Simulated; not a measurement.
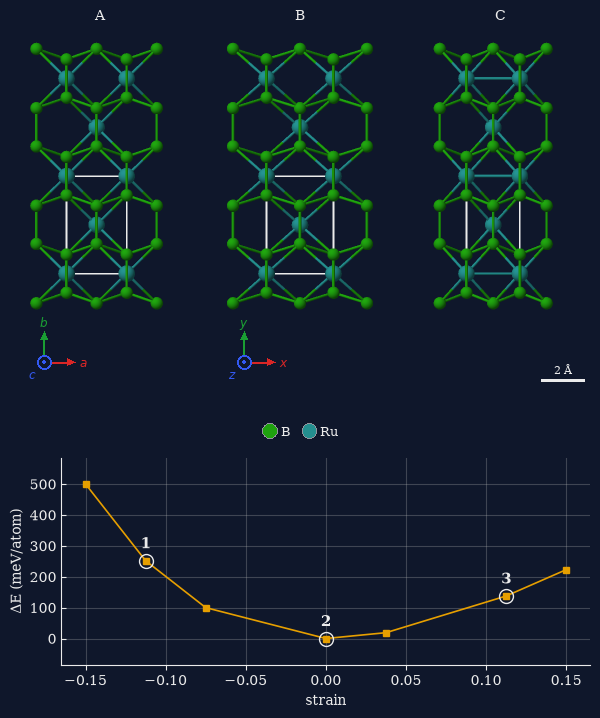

Energy scan for solid B2Ru (Pmmn), in which the cell is strained along x alone, with the atoms kept at their fractional coordinates. x, y and z are the Cartesian axes of the input. The frames are shuffled; the numbered points of the plot belong to them. Style: ball-and-stick. Shown: the cell of the calculation, repeated 1 × 2 × 2 with one cell outlined, along the c axis.

Level of theory: DFT PBEsol, scalar-relativistic, plane waves, PAW. (plane-wave cutoff 420 eV; k-point mesh 16 × 10 × 12; occupations gaussian; smearing width 0.15 eV; no spin polarisation). Energies (free energies at the smearing named) are counted from the relaxed crystal.

Q: Match the frames to the points.

A: Point 1 is frame C (the strain −0.1125, 252 meV/atom); 2 is frame A (the strain 0.00, 0 meV/atom); 3 is frame B (the strain 0.1125, 138 meV/atom). Of the computed points the lowest is at the strain 0.00, 0 meV/atom. At the ends of the scan the energy is 500 meV/atom (−0.15) and 223 meV/atom (0.15). The distortion keeps the space group Pmmn. At the strain −0.15 the cell of the drawing goes a 2.852 → 2.424 Å.

Run times: 7 of the runs behind this (PBEsol single point; inputs of 6 atoms) took 23 to 38 s of wall time each (median 29 s), on one thread of Intel Xeon Platinum 8259CL (Skylake/Cascade Lake). The hosts were shared, so the times are rough. The program was a development build.
